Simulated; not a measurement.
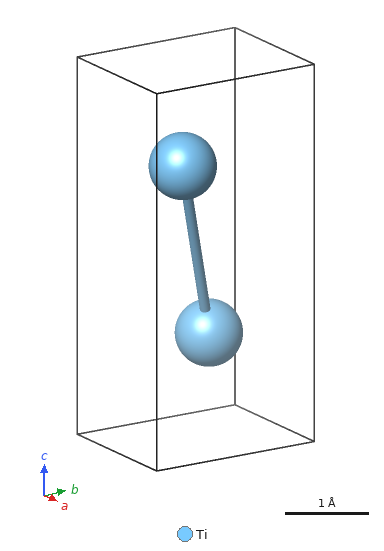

Ball-and-stick representation of a periodic structure, projected slightly off an axis. The frame is the conventional unit cell; atoms at its boundary are shown with their periodic copies.

Size of the cell: a = 2.94 Å, b = 2.94 Å, c = 4.65 Å, α = 90.00°, β = 90.00°, γ = 120.00°.

Bonding distances used: Ti–Ti up to 3.23 Å (cut-off distances).

**How many atoms count towards one cell?**

2 (titanium), counting shared atoms by their share.

**Determine the space group.**

P6_3/mmc (No. 194), with Ti on 2c.

**Name the structure type.**

Hexagonal close-packed (Mg type).

**What is the topology of the bonding, in broad terms?**

The bonds build a three-dimensional framework.

The structure was taken from a structure as deposited in the Crystallography Open Database. The final geometry of a relaxation with DFT PBE, scalar-relativistic, plane waves, PAW is shown.

The PBE cell relaxation behind this (2 atoms in its input) took 5.8 min on one thread of Intel Xeon at 2.5 GHz (Skylake/Cascade Lake), with a peak memory of 0.6 GiB. The host was shared with other jobs. The program was a development build.
